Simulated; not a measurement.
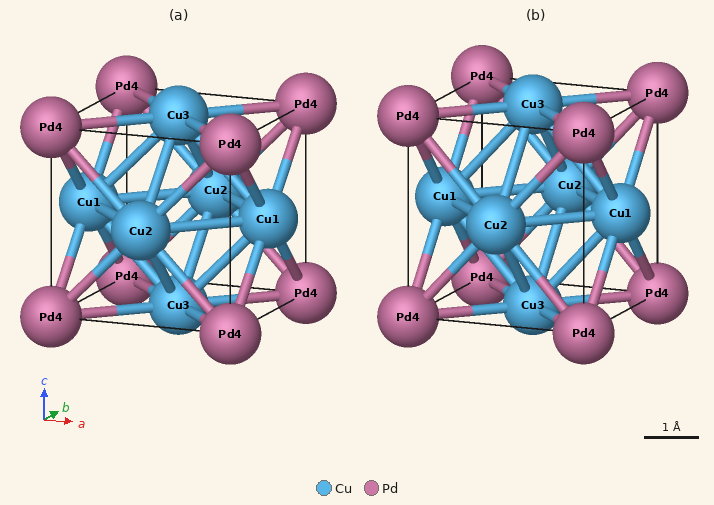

Left: a crystal of Cu3Pd (set up in Pm-3m). Right: the same structure after one change, at the same scale. Style: ball-and-stick. Shown: the cell of the calculation, slightly off an axis.

The calculation used an electronic-structure code, DFT PBEsol, scalar-relativistic, plane waves, PAW. Settings: plane-wave cutoff 420 eV; k-point mesh 14 × 14 × 14; occupations gaussian; smearing width 0.1 eV; no spin polarisation.

Which change leads from the left to the right?

Answer. Uniaxial strain along c, +6.0 %, is applied. The a and b axes and the atoms are relaxed.

And its effect?

Answer. The drawn cell changes as follows: a = b 3.654 → 3.577 Å (−2.1 %), c 3.654 → 3.873 Å (+6.0 %); the volume changes by +1.6 %. No atom moves by more than 0.005 Å relative to the cell. Some distances before and after: Cu–Pd 2.584 → 2.529 to 2.636 Å, Cu–Cu 2.584 → 2.529 to 2.636 Å. The space group (tolerance 0.01 Å) goes from Pm-3m (No. 221) to P4/mmm (No. 123). Energy change: +13.7 meV per atom. The pressure goes from 0.1 to −2.2 GPa. The principal stresses (compression positive) are −6.7 GPa along c and none across it. It is metallic before and after.

Wall time of the runs with 4 atoms in the input, where recorded: PBEsol single point, 24 s on one thread of Arm Neoverse N1; PBEsol cell relaxation, 56 s on one thread of AMD EPYC 9R45 (Zen 5). Each time covers all that its run computed. The hosts were shared, and the program was a development build.
